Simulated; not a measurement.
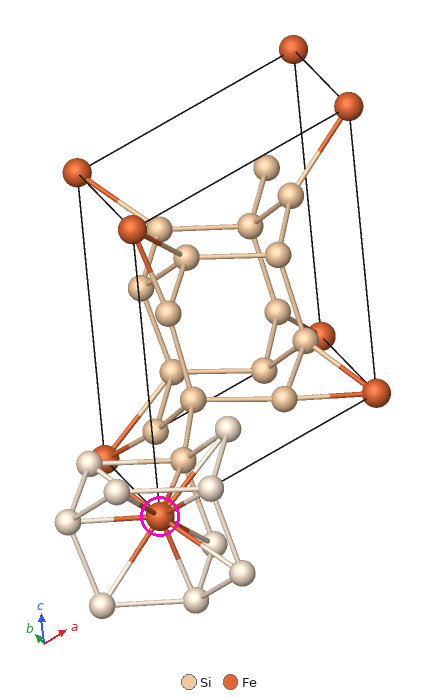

Crystal structure, ball-and-stick style, seen slightly off an axis. The box is the simulation cell; atoms on or close to its faces, edges and corners are drawn wherever they repeat. The neighbours of the ringed atom that lie outside the box are added in fainter colours.

The cell is given by a = 7.736 Å, b = 7.736 Å, c = 7.736 Å, α = 60.00°, β = 60.00°, γ = 60.00°.

The composition is FeSi16.

Does the bonding give isolated units, chains, sheets or a framework?

The bonds build a three-dimensional framework.

Give the element and the coordination of the marked atom.

It is the only iron atom in the cell, bonded to ten Si at about 2.4 to 2.9 Å.

It goes back to a structure listed in the Materials Project, repeated into a supercell with a point defect put in. Later steps of the study changed the cell or its atoms. It went into a calculation with the program.

Timing: the PBE path search behind this (17 atoms in its input) took 4.3 min (wall time) on 8 threads of Intel Xeon Platinum 8259CL (Skylake/Cascade Lake), with a peak memory of 2 GiB. The host was shared, so the time is rough. The program was a development build.
